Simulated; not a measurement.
## Geometry relaxation, with input and output: GaAs (part 3 of 3)

The same run, continued: GaAs (slab, 12 atoms in the cell); DFT PBEsol, scalar-relativistic, plane waves, PAW, no spin polarisation; cutoff 420 eV, 5×9×1 k-mesh, Gaussian smearing of 0.05 eV. The structure derives from an entry of the Crystallography Open Database. The input holds or restrains some coordinates. It belongs to a series of runs on one base structure; here: upper atoms moved at random (sigma 0.25 Å), then relaxed.

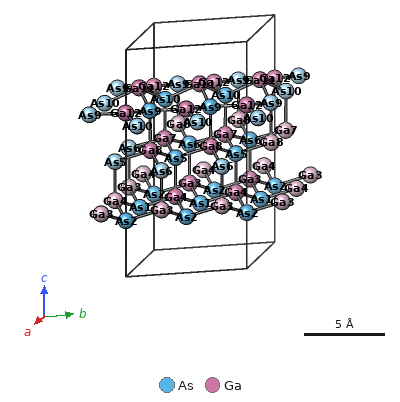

Figure 1. The geometry at step 7 of the log (ball-and-stick view of the 1 × 2 repeat of the cell, with the vacuum cut short, seen slightly off an axis; neighbours outside the cell are drawn fainter; atoms are numbered from 1 in the order of the input).

### Trajectory as extended XYZ, continued
```
12
Lattice="8.0020 0.0000 0.0000 -2.0005 3.4650 0.0000 0.0000 0.0000 22.3503" Properties=species:S:1:pos:R:3:forces:R:3 step=4 energy=-51337.19434
As    4.0010    0.0000    7.5000    0.0036  -0.0215   0.0315
As    0.0000    0.0000    7.5000    0.0009  -0.0205   0.0171
Ga    0.0000    2.3100    8.3167   -0.0129   0.0112  -0.2688
Ga    4.0010    2.3100    8.3167    0.0146   0.0148  -0.2408
As    3.9993    2.3196   10.8205    0.0058  -0.0058   0.0348
As   -0.0159    2.2956   10.8184   -0.0412   0.0249  -0.0056
Ga    2.0003    1.1562   11.5169   -0.0041  -0.0249  -0.2304
Ga    5.9798    1.1561   11.5918    0.0632  -0.0219  -0.0692
As    5.9520    0.9752   14.1209   -0.4375   0.3281   0.1268
As    2.0628    0.9847   13.9832    0.0680   0.0405   0.4136
Ga    3.9590   -0.2370   14.9213   -0.0508   0.0050   0.2260
Ga    0.0007   -0.0989   14.5375    0.3906  -0.3299  -0.0341
12
Lattice="8.0020 0.0000 0.0000 -2.0005 3.4650 0.0000 0.0000 0.0000 22.3503" Properties=species:S:1:pos:R:3:forces:R:3 step=5 energy=-51337.26532
As    4.0010    0.0000    7.5000    0.0047  -0.0176   0.0191
As    0.0000    0.0000    7.5000    0.0028  -0.0157   0.0066
Ga    0.0000    2.3100    8.3167   -0.0076   0.0078  -0.1722
Ga    4.0010    2.3100    8.3167    0.0052   0.0042  -0.1324
As    4.0105    2.2926   10.8319   -0.0060   0.0101   0.0069
As   -0.0018    2.2838   10.8322   -0.0295   0.0202   0.0358
Ga    2.0112    1.1398   11.5623    0.0099  -0.0192  -0.1386
Ga    5.9955    1.1309   11.6065    0.0336  -0.0293   0.0281
As    5.8974    0.9923   14.1631   -0.3102   0.2772   0.0863
As    2.0663    1.0645   14.0611    0.0010  -0.0079   0.2890
Ga    3.9073   -0.1888   15.1084   -0.0124   0.0277   0.0536
Ga   -0.0084   -0.0629   14.4946    0.3086  -0.2575  -0.0814
12
Lattice="8.0020 0.0000 0.0000 -2.0005 3.4650 0.0000 0.0000 0.0000 22.3503" Properties=species:S:1:pos:R:3:forces:R:3 step=6 energy=-51337.27866
As    4.0010    0.0000    7.5000   -0.0026  -0.0127   0.0326
As    0.0000    0.0000    7.5000    0.0022  -0.0074   0.0071
Ga    0.0000    2.3100    8.3167   -0.0074  -0.0055  -0.0340
Ga    4.0010    2.3100    8.3167    0.0044  -0.0024  -0.0200
As    4.0319    2.2811   10.8451   -0.0399  -0.0075  -0.0297
As   -0.0020    2.2717   10.8601    0.0367   0.0251   0.0258
Ga    2.0282    1.1331   11.5942    0.0421   0.0262  -0.0351
Ga    6.0029    1.1081   11.6653   -0.0644  -0.0257   0.0460
As    5.8295    1.0413   14.2391    0.0696   0.1437  -0.1201
As    2.0793    1.1733   14.1345   -0.0922  -0.0669   0.0405
Ga    3.8482   -0.1188   15.2801   -0.0154   0.0118  -0.0791
Ga   -0.0056   -0.0030   14.3439    0.0669  -0.0787   0.1662
12
Lattice="8.0020 0.0000 0.0000 -2.0005 3.4650 0.0000 0.0000 0.0000 22.3503" Properties=species:S:1:pos:R:3:forces:R:3 step=7 energy=-51337.29459
As    4.0010    0.0000    7.5000    0.0032  -0.0021   0.0304
As    0.0000    0.0000    7.5000    0.0059   0.0006   0.0103
Ga    0.0000    2.3100    8.3167   -0.0106  -0.0065  -0.0364
Ga    4.0010    2.3100    8.3167    0.0055   0.0021  -0.0708
As    4.0245    2.3073   10.8410   -0.0095   0.0049   0.0945
As   -0.0052    2.2952   10.8629    0.0008   0.0021   0.0447
Ga    2.0255    1.1575   11.5918   -0.0137  -0.0085  -0.0536
Ga    5.9941    1.1346   11.6724    0.0122   0.0060  -0.1208
As    5.8736    1.0668   14.2214    0.0195   0.0005   0.0556
As    2.0593    1.1917   14.1413   -0.0039  -0.0106   0.0340
Ga    3.8762   -0.0690   15.2125   -0.0154  -0.0125   0.0350
Ga    0.0166   -0.0070   14.4820    0.0059   0.0241  -0.0230
12
Lattice="8.0020 0.0000 0.0000 -2.0005 3.4650 0.0000 0.0000 0.0000 22.3503" Properties=species:S:1:pos:R:3:forces:R:3 step=8 energy=-51337.29646
As    4.0010    0.0000    7.5000    0.0009  -0.0014   0.0380
As    0.0000    0.0000    7.5000    0.0016  -0.0019   0.0211
Ga    0.0000    2.3100    8.3167   -0.0059  -0.0025  -0.0262
Ga    4.0010    2.3100    8.3167    0.0035   0.0019  -0.0342
As    4.0100    2.3095   10.8536   -0.0141  -0.0117  -0.0108
As   -0.0078    2.2983   10.8698    0.0070   0.0027  -0.0046
Ga    2.0146    1.1555   11.6053    0.0065   0.0078  -0.0125
Ga    5.9876    1.1408   11.6522    0.0065   0.0079   0.0643
As    5.8841    1.0830   14.2361    0.0034  -0.0009  -0.0520
As    2.0809    1.1928   14.1606   -0.0034  -0.0010   0.0239
Ga    3.8982   -0.0683   15.2364   -0.0096  -0.0034  -0.0061
Ga    0.0268    0.0113   14.4832    0.0038   0.0024  -0.0007
12
Lattice="8.0020 0.0000 0.0000 -2.0005 3.4650 0.0000 0.0000 0.0000 22.3503" Properties=species:S:1:pos:R:3:forces:R:3 step=9 energy=-51337.29698
As    4.0010    0.0000    7.5000    0.0008  -0.0004   0.0363
As    0.0000    0.0000    7.5000    0.0022   0.0001   0.0189
Ga    0.0000    2.3100    8.3167   -0.0066  -0.0033  -0.0236
Ga    4.0010    2.3100    8.3167    0.0038   0.0020  -0.0337
As    4.0117    2.3131   10.8523    0.0006   0.0003   0.0005
As   -0.0064    2.3028   10.8697   -0.0002  -0.0005   0.0000
Ga    2.0168    1.1608   11.6040    0.0011   0.0017  -0.0018
Ga    5.9894    1.1448   11.6573    0.0013   0.0007   0.0045
As    5.8826    1.0821   14.2271   -0.0071  -0.0038  -0.0020
As    2.0779    1.1947   14.1628   -0.0042  -0.0022   0.0011
Ga    3.8954   -0.0660   15.2354    0.0020   0.0016  -0.0002
Ga    0.0250    0.0100   14.4786    0.0063   0.0039   0.0002
12
Lattice="8.0020 0.0000 0.0000 -2.0005 3.4650 0.0000 0.0000 0.0000 22.3503" Properties=species:S:1:pos:R:3:forces:R:3 step=10 energy=-51337.29698
As    4.0010    0.0000    7.5000    0.0008  -0.0004   0.0363
As    0.0000    0.0000    7.5000    0.0022   0.0001   0.0189
Ga    0.0000    2.3100    8.3167   -0.0065  -0.0033  -0.0236
Ga    4.0010    2.3100    8.3167    0.0037   0.0020  -0.0337
As    4.0117    2.3131   10.8523    0.0005   0.0002   0.0007
As   -0.0064    2.3028   10.8697   -0.0001  -0.0004   0.0000
Ga    2.0168    1.1608   11.6040    0.0012   0.0018  -0.0018
Ga    5.9894    1.1448   11.6573    0.0012   0.0007   0.0046
As    5.8826    1.0821   14.2271   -0.0071  -0.0038  -0.0021
As    2.0779    1.1947   14.1628   -0.0041  -0.0021   0.0010
Ga    3.8954   -0.0660   15.2354    0.0020   0.0016  -0.0003
Ga    0.0250    0.0100   14.4786    0.0063   0.0038   0.0001
```

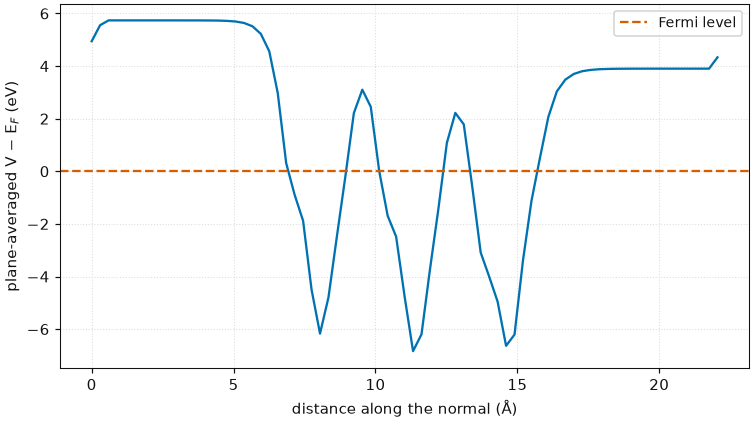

Figure 2. Plane average of the electrostatic potential energy of an electron across the cell, from the Fermi level. The vacuum level lies 3.90 eV above the Fermi level on the upper side and 5.74 eV on the lower.

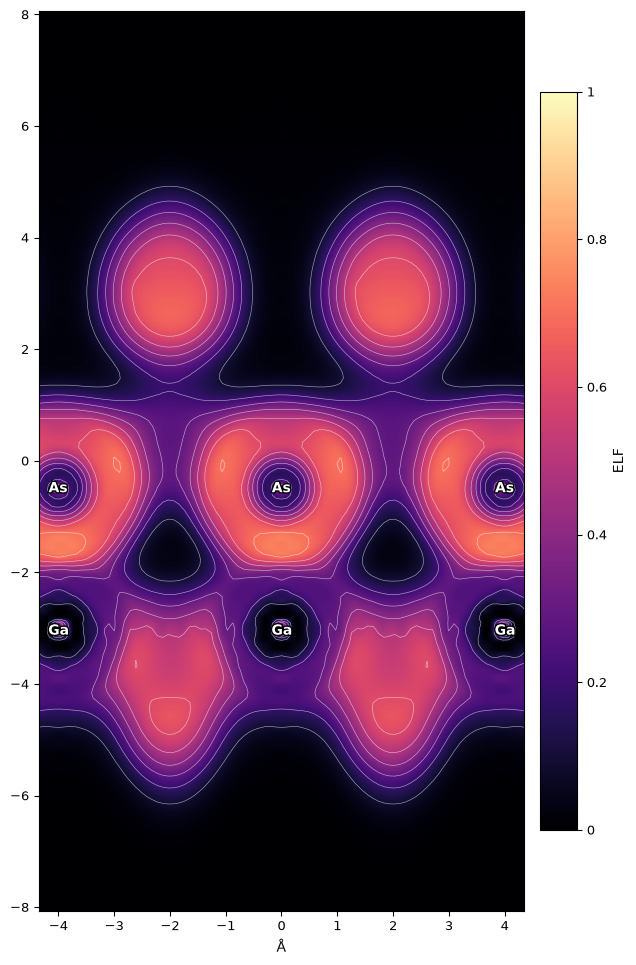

Figure 3. ELF on the (100) plane of the calculation cell, a cut from vacuum to vacuum. Atoms in the plane: Ga and As. Ga–As (2.55 Å): the ELF is about 0.65 at the midpoint. The plotted fields are those of the smooth pseudo-waves, so they aren't physical inside the PAW spheres.

The run was set up as follows.

### The input
```yaml
crystal:
  lattice:
    - [8.0020093052, 0.0, 0.0]
    - [-2.0005023263, 3.4649716698, 0.0]
    - [0.0, 0.0, 22.350314893]
  atoms:
    - { symbol: As, position: [0.5, 0.0, 0.335565742] }
    - { symbol: As, position: [0.0, 0.0, 0.335565742] }
    - { symbol: Ga, position: [0.1666666667, 0.6666666667, 0.3721066882] }
    - { symbol: Ga, position: [0.6666666667, 0.6666666667, 0.3721066882] }
    - { symbol: As, position: [0.6576722054, 0.6679123893, 0.490500802] }
    - { symbol: As, position: [0.1638694571, 0.659461857, 0.4881321808] }
    - { symbol: Ga, position: [0.3373441685, 0.3372659796, 0.5207829781] }
    - { symbol: Ga, position: [0.8305612695, 0.3322382429, 0.5194644211] }
    - { symbol: As, position: [0.7759884041, 0.3174866058, 0.6232591781] }
    - { symbol: As, position: [0.3697348803, 0.3065177015, 0.6046351026] }
    - { symbol: Ga, position: [0.4791303466, -0.0772339136, 0.6590080307] }
    - { symbol: Ga, position: [-0.0073833325, -0.0770654212, 0.6577080353] }
basis:
  ecutwfc: 420
kpoints:
  mp_grid: { grid: [5, 9, 1] }
hamiltonian:
  xc: pbesol
scf:
  occupations: { method: gaussian, width: 0.05 }
output:
  forces: true
  eigenvalues: true
  write_density: true
  write_potential: true
  elf: true
  volumetric_format: npy
relax:
  adjacent_minimum: "off"
  f_tol: 0.02
  max_steps: 90
  constraints: [{ sites: [0, 1, 2, 3] }]
efield:
  axis: 3
  dipole_correction: true
  ramp_width: 0.04
```

Run as:
```bash
dft run input.yaml --threads 4 --pin off --max-ram 10240MiB --backend cpu --events-out ev --progress --plain --runs-dir out
```

### Key numbers

| quantity | value |
| --- | --- |
| outcome | converged under the restraints of the input |
| electrons treated | 168 |
| free energy | −51337.2970 eV |
| work function, top face | 3.90 eV |
| work function, bottom face | 5.74 eV |
| Fermi energy | 0.836 eV |
| gap on the k-point mesh | none (metallic) |
| final volume | 619.70 Å³ |
| work function (upper face) | 3.90 eV |
| largest force (length of the vector) at the end, held atoms and coordinates included | 0.036 eV/Å |
| hardware | 4 threads of Intel Xeon @ 2.50GHz (Skylake/Cascade Lake), 32 GiB of memory available, shared host |
| wall time | 6.9 min (CPU time 27 min) |
| peak memory | 2.4 GiB |

### Notes

The electronic state found may not be the lowest one. Notes on the run: the exchange-correlation potential is rough where the density is thin.
